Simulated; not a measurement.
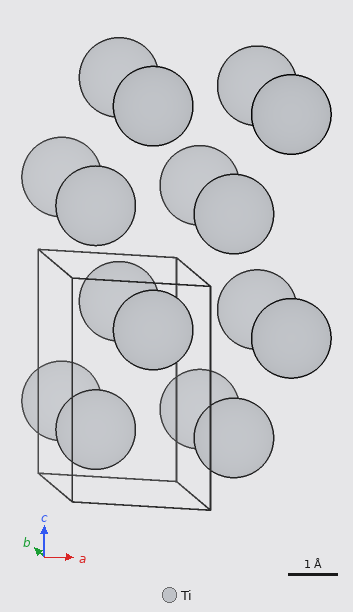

The starting point is a symmetric starting cell of Ti. A spheres-only model of the cell of the calculation, repeated 2 × 2 × 2 with one cell outlined, seen slightly off an axis.

All numbers below come from DFT PBE, scalar-relativistic, plane waves, PAW. Settings: plane-wave cutoff 420 eV; k-point mesh 18 × 18 × 10; occupations gaussian; smearing width 0.1 eV; no spin polarisation.

Now this is done to it. The cell is strained by +2.6 % along c and −3.4 % across it (volume −4.3 %), the atoms keeping their fractional coordinates. No relaxation follows. The starting cell wasn't computed here and needn't be at equilibrium, so the pressure needn't be due to the change alone.

> What is the effect?

The pressure is 3.3 GPa (not all of it need come from the change, since the unchanged cell can be under pressure at this level too). The principal stresses (compression positive) are −1.4 GPa along c and 5.7 GPa across it. All forces vanish by symmetry. Near-neighbour distances before and after: Ti–Ti 2.950 → 2.850 Å, Ti–Ti 2.897 → 2.913 Å. The space group stays P6_3/mmc (No. 194).

The changed structure in the same view:

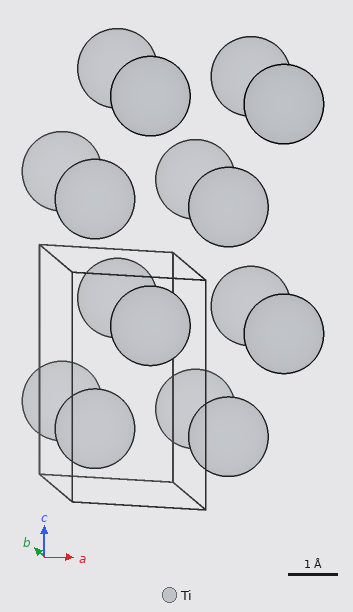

Timing: the PBE single point behind this (2 atoms in its input) took 5.9 s of wall time on one thread (processor not recorded). The program was a development build.
